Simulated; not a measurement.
# Fermi surface of EuBi2BrO4 (space group P4/mmm, No. 123)

The calculation's input:

```yaml
crystal:
  lattice:
    - [3.9012, 0.0, 0.0]
    - [0.0, 3.9012, 0.0]
    - [0.0, 0.0, 9.179]
  atoms:
    - { symbol: Eu, position: [0.0, 0.0, 0.0], spin: 7.0 }
    - { symbol: Bi, position: [0.5, 0.5, 0.7257] }
    - { symbol: Bi, position: [0.5, 0.5, 0.2743] }
    - { symbol: Br, position: [0.0, 0.0, 0.5] }
    - { symbol: O, position: [0.5, 0.0, 0.847] }
    - { symbol: O, position: [0.0, 0.5, 0.847] }
    - { symbol: O, position: [0.5, 0.0, 0.153] }
    - { symbol: O, position: [0.0, 0.5, 0.153] }
basis:
  ecutwfc: 420
kpoints:
  mp_grid: { grid: [10, 10, 6] }
hamiltonian:
  xc: pbe
  pseudopotentials: { kind: paw }
scf:
  occupations: { method: gaussian, width: 0.05 }
output:
  forces: true
  eigenvalues: true
  eigenstates:
    nscf_kmesh: { grid: [28, 28, 12] }
    top_band: c6
    de_dk: true
    localisation: true
  stress: true
  populations: true
checkpoint:
  write: ck
  compress: false
  write_wavefunctions: false
  write_every: 100000
magnetization:
  spin_polarized: true
```

Launched as:

```sh
dft run input.yaml --threads 2 --pin off --max-ram 5120MiB --backend cpu --events-out ev --progress --plain --runs-dir out
```

Theory: DFT PBE, scalar-relativistic, plane waves, PAW; levels and slopes on a dense k mesh at the converged density. Collinear spin polarisation. k mesh for the levels: 28×28×12. Cell and positions as given, without relaxation (residual pressure 4 GPa).

## 1. The sheets

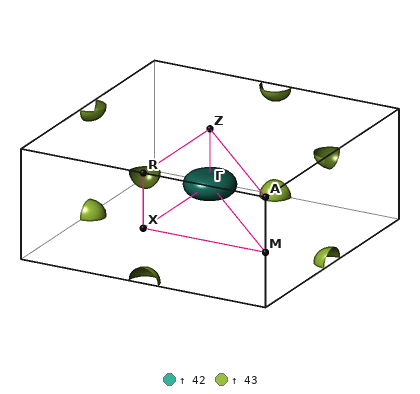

Fermi surface of this crystal. Each colour is one band. The brighter face of a sheet looks towards empty states.

Question: Summarise the topology of this Fermi surface.

Answer: Two bands cross the Fermi level; this is a semimetal: only small electron and hole pockets. Spin-up band 40 and spin-up band 41 end within 22 meV of the level without crossing it.

Spin-up band 42: one hole pocket centred at Γ (0.51 % of the zone), only 10 meV deep.
Spin-up band 43: two electron pockets centred at R (each 0.25 % of the zone), only 20 meV deep.
A pocket cut by a face of the zone is counted once with the part on the opposite face.
The shape of the surface of all these bands changes its kind within 0.04 eV of this level, so small parts may appear, vanish, join or separate.

Question: What does the calculation give for N(E_F) and the Drude plasma frequency?

Answer: The density of states at the Fermi level is 1.1 states/eV per primitive cell. The intraband plasma frequencies along the cartesian axes x, y and z of the cell as given are 0.16, 0.16 and 0.20 eV.

## 2. Cuts and bands

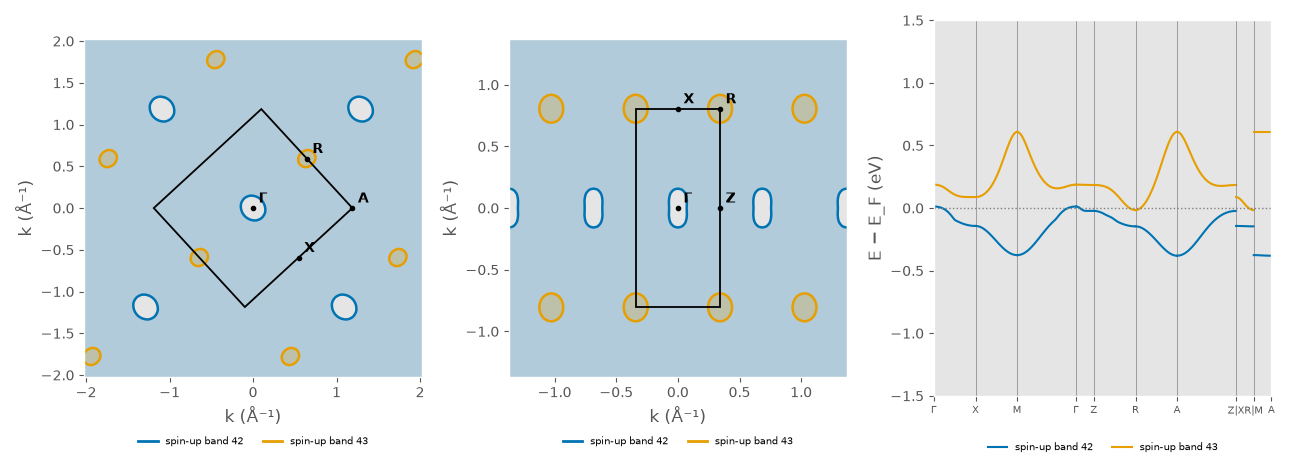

This crystal: cuts through the Fermi surface in the plane through Γ, A and R and the plane through Γ, Z and R, filled states shaded, and the bands that cross the Fermi level.

Question: For each band, read its level at the labelled points (eV from the Fermi level).

Answer:
```tsv
band	Γ	Z	M	A	R	X
spin-up band 42	+0.01	−0.02	−0.38	−0.38	−0.15	−0.14
spin-up band 43	+0.19	+0.18	+0.61	+0.61	−0.02	+0.09
```

Negative values are filled states.

## 3. Speeds

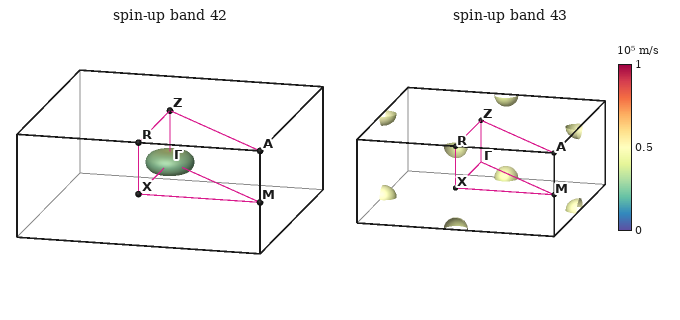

Fermi surface of this crystal, coloured by the Fermi speed.

Question: Give the range and mean of the Fermi speed for each band.

Answer: Spin-up band 42: 0.26 to 0.40 × 10⁵ m/s over most of the sheet, 0.31 × 10⁵ m/s on average over states. Spin-up band 43: 0.44 to 0.53 × 10⁵ m/s over most of the sheet, 0.48 × 10⁵ m/s on average over states.

## 4. Weight on the atoms

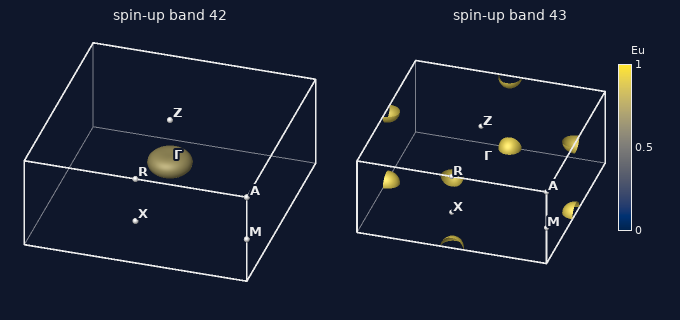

Fermi surface of this crystal, coloured by the weight of the states on Eu (Voronoi cells).

Question: How much Eu character do the sheets have, and what else?

Answer: Spin-up band 42: Eu (73 %) and O (23 %). Spin-up band 43: Eu (89 %) and O (8 %).

The f shell has no Hubbard term here, so f bands at the Fermi level, and with them the metal itself, can be an artefact. No Hubbard term was used, so a compound that is really a magnetic or Mott insulator can come out metallic. Semilocal functionals overstate band overlaps, so a small overlap like this can be a small gap in truth. The run ends with a net moment of 6.0 μB a cell, the order reached from its starting moments, not necessarily the lowest. Spin-orbit coupling is left out; with Eu, Bi and Br it can split, shift or remove sheets. Spin-up band 42 and spin-up band 43 end within 0.03 eV of the Fermi level, so pockets and density of states there aren't settled. Necks and pockets thinner than about two mesh steps aren't resolved, so separate pockets may in truth be joined.

Cost: 11 min on 2 threads of Arm Neoverse N1 (shared host), peak memory 4 GiB.
